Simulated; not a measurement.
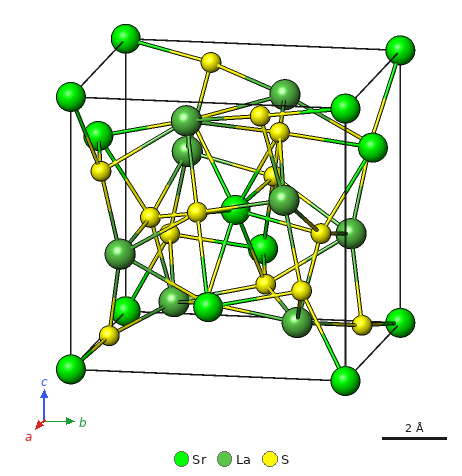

The figure gives a ball-and-stick picture of the atoms, viewed slightly off an axis. The parallelepiped is the conventional unit cell.

SrLa$_{2}$S$_{4}$, space group I-42d (No. 122), a = 8.827 Å, b = 8.827 Å, c = 8.790 Å, α = 90.00°, β = 90.00°, γ = 90.00°. It goes back to a structure listed in the Materials Project. Earlier steps of the study may have refined or changed the cell and positions. A calculation with the program used it as input.

This one geometry was computed with an electronic-structure code (DFT, plane waves, PAW) at five levels of theory: r2SCAN, PBE0, PBE with spin-orbit coupling, PBE and HSE06. It was relaxed beforehand with r2SCAN.

> How does the band gap change with the level of theory?

PBE with spin-orbit coupling: a gap of 2.20 eV, direct; PBE: a gap of 2.25 eV, direct; r2SCAN: a gap of 2.63 eV, direct; HSE06: a gap of 3.12 eV, direct; PBE0: a gap of 3.83 eV, direct.

> Collect the results in a table.

| level | cutoff (eV) | k-mesh of the run's cell | gap (eV) | pressure (GPa) |
| --- | --- | --- | --- | --- |
| r2SCAN | 500 | 4×4×4 | 2.63 | 0.0 |
| PBE0 | 420 | 2×2×2 | 3.83 | -0.7 |
| PBE with spin-orbit coupling | 420 | 4×4×4 | 2.20 | 0.0 |
| PBE | 420 | 4×4×4 | 2.25 | 0.0 |
| HSE06 | 420 | 2×2×2 | 3.12 | -0.7 |

Gaps are taken on the k-mesh or band path of each run.

Run times: 5 timed runs behind this (inputs of 14 atoms) took 22 to 74 s of wall time each (median 46 s), on one NVIDIA H100 GPU, with 2 threads of AMD EPYC 7R13 (Zen 3). Among them: r2SCAN single point, 22 s; PBE band structure, 46 s; PBE0 single point, 60 s; HSE06 single point, 74 s. The times give a sense of scale, and aren't a controlled comparison. The hosts were shared, so the times are rough. The program was a development build.
